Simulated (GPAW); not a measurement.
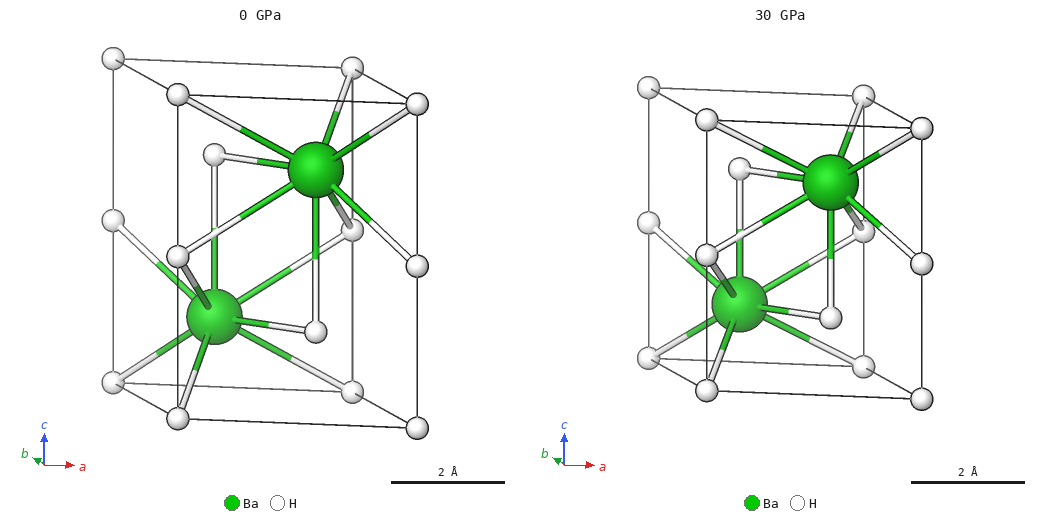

BaH2, Ni₂In type, space group P6₃/mmc (No. 194), relaxed (cell and atoms) under a series of hydrostatic pressures; the conventional cell is drawn at the lowest and the highest, to one scale (sticks follow a distance rule). The start was a structure listed in the Materials Project. It needn't be the stable form of this composition.

Alike in all runs: GPAW 26.7.0; functional PBEsol; potentials PAW data sets generated in the run's folder for this functional; cutoff 600 eV; k mesh 5 × 5 × 3 on the run's cell of 6 atoms; occupations fermi-dirac, width 0.05 eV; no spin polarisation; no spin-orbit coupling.

| pressure (GPa) | volume (Å³/atom) | a (Å) | c (Å) |
| --- | --- | --- | --- |
| -0.1 | 16.356 | 4.407 | 5.836 |
| 2.0 | 15.467 | 4.347 | 5.671 |
| 5.0 | 14.545 | 4.281 | 5.499 |
| 10.0 | ? | ? | ? |
| 19.8 | 11.996 | 4.059 | 5.045 |
| 30.0 | 11.026 | 3.959 | 4.874 |

Q: Fit a third-order Birch-Murnaghan equation to the rows given and use it to fill in the volume that is left out.

A: The fit gives V0 = 16.29 Å³/atom, B0 = 35 GPa and B0′ = 4.0, which puts the volume at 10.0 GPa at 13.43 Å³/atom. The run gave volume 13.426 Å³/atom; a 4.189 Å; c 5.300 Å.

Q: Which axis yields most up to 30 GPa?

A: The c axis: a −10.2 %, c −16.5 %, against −32.6 % in volume.

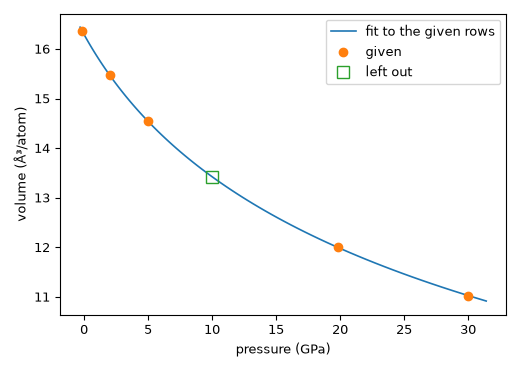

Volume against pressure, with the fit. The structure was kept in its own symmetry, so a change to another phase within this range wouldn't be seen. The gaps aren't listed, since this mesh can miss the band edges.

Caveat: later steps reuse the first step's grids.

Timing: 6 timed runs behind this (PBEsol cell relaxation; inputs of 6 atoms) took 5.1 to 6 min of wall time each (median 5.7 min), on one thread of Intel Xeon at 2.5 GHz (Skylake/Cascade Lake). The hosts were shared with other jobs, which can slow a run.
